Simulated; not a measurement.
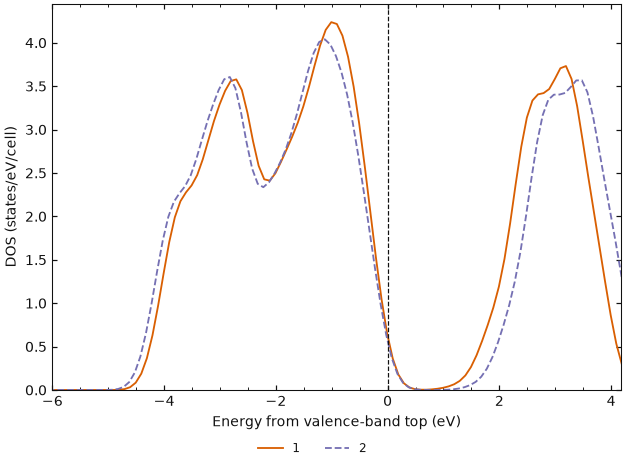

Total densities of states of BiTeBr, space group P3m1 (No. 156), 3 atoms in the cell (a = 4.310 Å, c = 6.808 Å (hexagonal axes)), by two methods on the same cell. The DOS curves are built from the levels of the k mesh with Gaussians 0.55 eV wide, which also blur the band edges; ripples of that width can come from the mesh. Each is counted from its own valence-band top.

### Which curve is which? The methods: PBEsol, r2SCAN.

1 is PBEsol; 2 is r2SCAN. PBEsol gives a gap of 1.17 eV and r2SCAN gives a gap of 1.54 eV.

Settings. PBEsol: all-electron LAPW, no spin polarisation, no spin-orbit coupling, 7×7×4 k mesh, Fermi-Dirac smearing of 0.05 eV. r2SCAN: all-electron LAPW, no spin polarisation, no spin-orbit coupling, 7×7×4 k mesh, Fermi-Dirac smearing of 0.05 eV.

Gaps are the smallest over all k points computed. Spin-orbit coupling is left out, which matters for Bi, Te and Br. The cell is a database's computed one.

Wall-clock times with 3 atoms in the input: PBEsol band structure, 23 s on 2 threads of Intel Xeon Platinum 8375C (Ice Lake); r2SCAN band structure, 32 s on 2 threads of Arm Neoverse V2. The times give a sense of scale, and aren't a controlled comparison. The hosts were shared with other jobs. The program was a development build.
